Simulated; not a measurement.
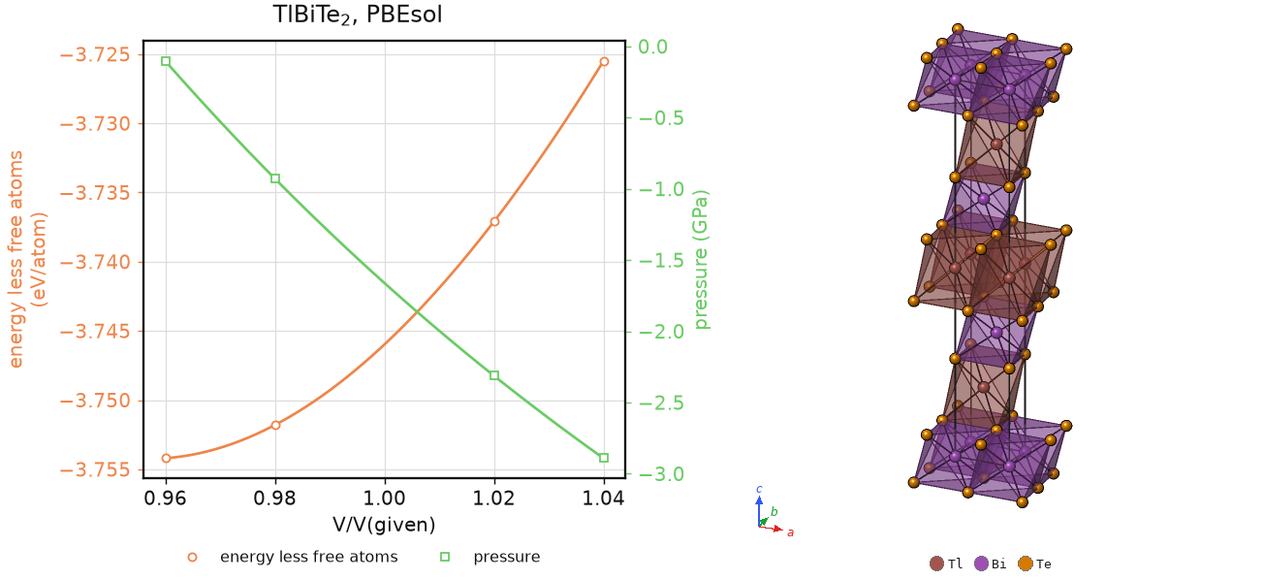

The picture above shows the energy less free atoms and pressure against V/V(given) for TlBiTe₂, space group R-3m (No. 166). The conventional cell is drawn beside the plot.

Cell as given: a = 8.386 Å, b = 8.386 Å, c = 8.386 Å, α = 31.50°, β = 31.50°, γ = 31.50°; 4 atoms.

Calculation: periodic Kohn-Sham DFT of a crystal at fixed atoms, scaled to the stated factor times the given cell; pressure positive in compression, energy less spherical unpolarised free atoms. Level: PBEsol, no spin-orbit coupling.

```json
{"setting": "method", "value": "all-electron LAPW"}
{"setting": "relativity", "value": "scalar"}
{"setting": "k mesh", "value": "8×8×8"}
{"setting": "occupations", "value": "Fermi–Dirac"}
{"setting": "smearing width", "value": "0.03 eV"}
{"setting": "basis error target", "value": "0.5 (meV/atom)"}
{"setting": "nucleus", "value": "Gaussian"}
```

V(given) is 35.74 Å³/atom.

The numbers behind the figure:

```json
{"V/V(given)": "0.96", "energy less free atoms (eV/atom)": "-3.7542", "pressure (GPa)": "-0.103"}
{"V/V(given)": "0.98", "energy less free atoms (eV/atom)": "-3.7518", "pressure (GPa)": "-0.928"}
{"V/V(given)": "1.02", "energy less free atoms (eV/atom)": "-3.7371", "pressure (GPa)": "-2.312"}
{"V/V(given)": "1.04", "energy less free atoms (eV/atom)": "-3.7255", "pressure (GPa)": "-2.891"}
```

Limits of the calculation: no spin-orbit coupling on heavy atoms; small gap, it may come from the mesh; the volumes run don't bracket the minimum of the energy, so any equilibrium value is extrapolated; the atomic fractions, and in a volume scan the shape, are frozen while scaling, which makes layered, chain and framework solids too stiff.

Run times: 4 timed runs behind this (inputs of 4 atoms) needed 1.8 to 1.9 min of wall time each, on one thread of Arm Neoverse V1. Launch command: `dft run input.yaml --threads 1 --pin off --max-ram 4096MiB --backend cpu --events-out ev --progress --plain --runs-dir out`. The hosts were shared with other jobs. The program was a development build.
